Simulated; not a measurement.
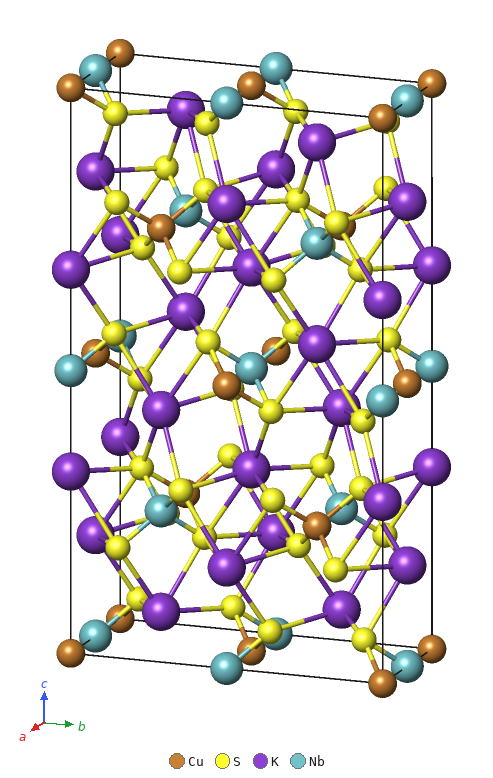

Ball-and-stick representation of a periodic structure, projected slightly off an axis. Thin lines show the conventional unit cell, with boundary atoms drawn in all their periodic places.

Unit-cell dimensions: a = 5.536 Å, b = 13.017 Å, c = 22.924 Å, α = 90.00°, β = 90.00°, γ = 90.00°.

The composition is K₂NbCuS₄.

Q: Which of the Bravais lattices applies?

A: Face-centred orthorhombic.

Q: What surrounds each Nb atom?

A: Each Nb has four S in a tetrahedral arrangement at about 2.3 Å. Some metal-metal contacts may not be counted.

Q: What kind of network do the bonds form?

A: With all bonds counted the structure is a three-dimensional framework. Leaving out the bonds to K, what remains is NbCuS4 chains along [100].

About the cell: it is a structure as deposited in the Crystallography Open Database, scaled to 97.4 % of the listed volume, and it is unrelaxed. The program was used for an electronic-structure calculation on it.

Cost: the run behind this (16 atoms in its input) took 3.6 min (wall time) on one thread (processor not recorded). The program was a development build.
